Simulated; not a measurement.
System: Al₂O₃, space group R-3c (No. 167).

The given structure:
```yaml
crystal:
  lattice:
    - [2.37957, 1.37385, 4.33164]
    - [-2.37957, 1.37385, 4.33164]
    - [0.00000, -2.74769, 4.33164]
  atoms:
    - { symbol: Al, position: [0.85192, 0.85192, 0.85192] }
    - { symbol: Al, position: [0.64808, 0.64808, 0.64808] }
    - { symbol: Al, position: [0.14808, 0.14808, 0.14808] }
    - { symbol: Al, position: [0.35192, 0.35192, 0.35192] }
    - { symbol: O, position: [0.05639, 0.44361, 0.75000] }
    - { symbol: O, position: [0.75000, 0.05639, 0.44361] }
    - { symbol: O, position: [0.44361, 0.75000, 0.05639] }
    - { symbol: O, position: [0.94361, 0.55639, 0.25000] }
    - { symbol: O, position: [0.25000, 0.94361, 0.55639] }
    - { symbol: O, position: [0.55639, 0.25000, 0.94361] }
```

Displacement pattern for amplitude 1 (x, y, z for each atom, in the order of the cell):
| atom | x | y | z |
| --- | --- | --- | --- |
| Al1 | 0.00 | 0.00 | −1.00 |
| Al2 | 0.00 | 0.00 | −1.00 |
| Al3 | 0.00 | 0.00 | 1.00 |
| Al4 | 0.00 | 0.00 | 1.00 |
| O5 | 0.00 | −0.16 | 0.05 |
| O6 | 0.14 | 0.08 | 0.05 |
| O7 | −0.14 | 0.08 | 0.05 |
| O8 | 0.00 | 0.16 | −0.05 |
| O9 | −0.14 | −0.08 | −0.05 |
| O10 | 0.14 | −0.08 | −0.05 |

How it was computed, with an electronic-structure code: a normal mode of the cell frozen into a crystal at growing amplitude, by plane-wave density functional theory with PAW datasets, free energies less that of the undisturbed cell; scalar-relativistic. Level: r2SCAN, no spin polarisation.

```tsv
setting	value
wave cutoff	500 eV
k mesh	6×6×6
occupations	Gaussian
smearing width	0.05 eV
k shift	(0, 0, 0) (mesh steps)
start	relaxed
```

The points at mode amplitude −0.225, −0.075, 0.15 and 0.3 follow from computed ones by symmetry.

Predict the energy change and force along the mode against mode amplitude. The mode amplitude takes the values −0.3000, −0.2250, −0.1500, −0.0750, 0.0000, 0.0375, 0.0750, 0.1125, 0.1500, 0.1875, 0.2250, 0.2625, 0.3000 Å.

The energy rises on both sides of the starting structure, which is therefore a minimum along this path. The energy change is 1756.6 meV/cell at mode amplitude −0.3000 Å and 1756.6 meV/cell at 0.3000 Å; the lowest computed point is at mode amplitude 0.0000 Å (0.0 meV/cell). The force along the mode falls from 12.0 eV/Å at mode amplitude −0.3000 Å to −12.0 eV/Å at 0.3000 Å, and changes sign near 0.000 Å. The harmonic force constant k (E = k x²/2 near the start) is 38.1 eV/Å². The phonon wavenumber is 306 cm⁻¹.

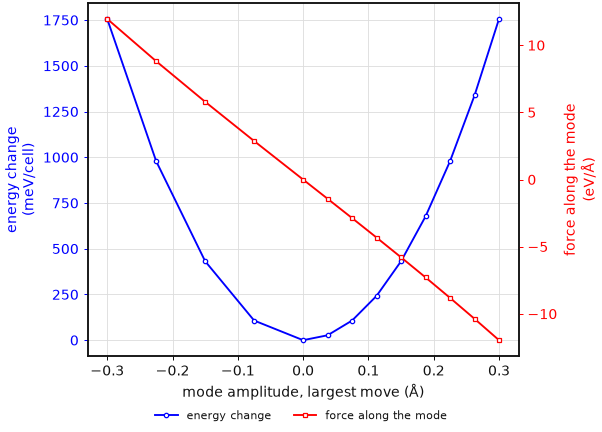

Cost: 9 of the runs behind this (r2SCAN single point; inputs of 10 atoms) needed 3.2 to 4.1 s of wall time each (median 3.3 s), on 2 threads of AMD EPYC 9R45 (Zen 5). Launch command: `dft run input.yaml --threads 2 --pin off --max-ram 5120MiB --backend cpu --events-out ev --progress --plain --runs-dir out`. The hosts were shared, so the times are rough. The program was a development build.
